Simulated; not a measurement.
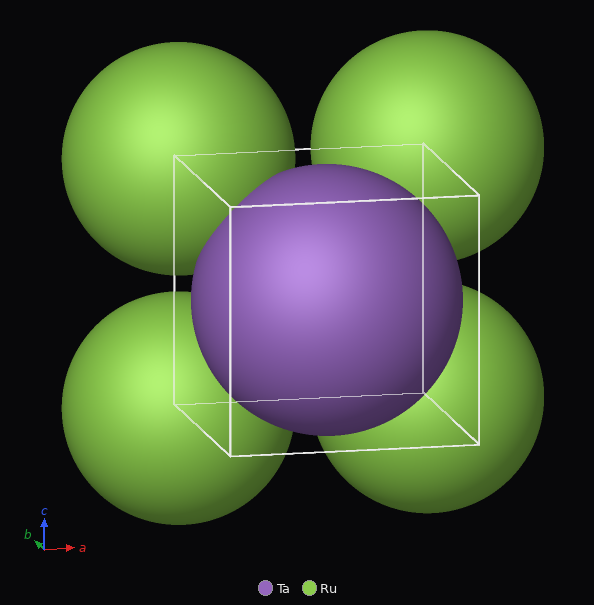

An orthographic space-filling view of the structure, slightly off an axis. Atoms at the boundary of the simulation cell (the box) are drawn once for each face, edge or corner they touch.

The calculation's input:
```yaml
crystal:
  lattice:
    - [3.187, 0.0, 0.0]
    - [0.0, 3.187, 0.0]
    - [0.0, 0.0, 3.187]
  atoms:
    - { symbol: Ta, position: [0.5, 0.5, 0.5] }
    - { symbol: Ru, position: [0.0, -0.0705993097, 0.0] }
basis:
  ecutwfc: 500
kpoints:
  mp_grid: { grid: [16, 16, 16] }
hamiltonian:
  xc: r2scan
scf:
  occupations: { method: gaussian, width: 0.15 }
output:
  forces: true
  stress: true
  eigenvalues: true
  write_density: true
  write_potential: true
  elf: true
  volumetric_format: npy
```
Run as:
```sh
dft run input.yaml --threads 1 --pin off --max-ram 2560MiB --backend cpu --events-out ev --progress --plain --runs-dir out
```

Calculation details: DFT r2SCAN, scalar-relativistic, plane waves, PAW; 500 eV cutoff, Brillouin-zone sampling on a 16×16×16 mesh, Gaussian smearing of 0.15 eV, no spin polarisation.

Classify it as metallic or gapped, with the value.

No gap: in this calculation bands cross the Fermi level.

What is the computed pressure?

The computed pressure is -4.1 GPa (stretched: it would shrink). The stress isn't hydrostatic: its largest component is 7.1 GPa in size.

It goes back to a structure as deposited in the Crystallography Open Database. The cell was then strained or its atoms displaced on purpose. An electronic-structure calculation with the program was run on it.

At this level of theory the cell isn't at rest (stretched, at -4 GPa and forces up to 1.0 eV/Å), so its distances can differ from those at equilibrium, the more so the softer the solid.

Cost: the r2SCAN single point behind this (2 atoms in its input) took 33 s on one thread of Intel Xeon Platinum 8488C (Sapphire Rapids), with a peak memory of 0.7 GiB. The host was shared, and the program was a development build.
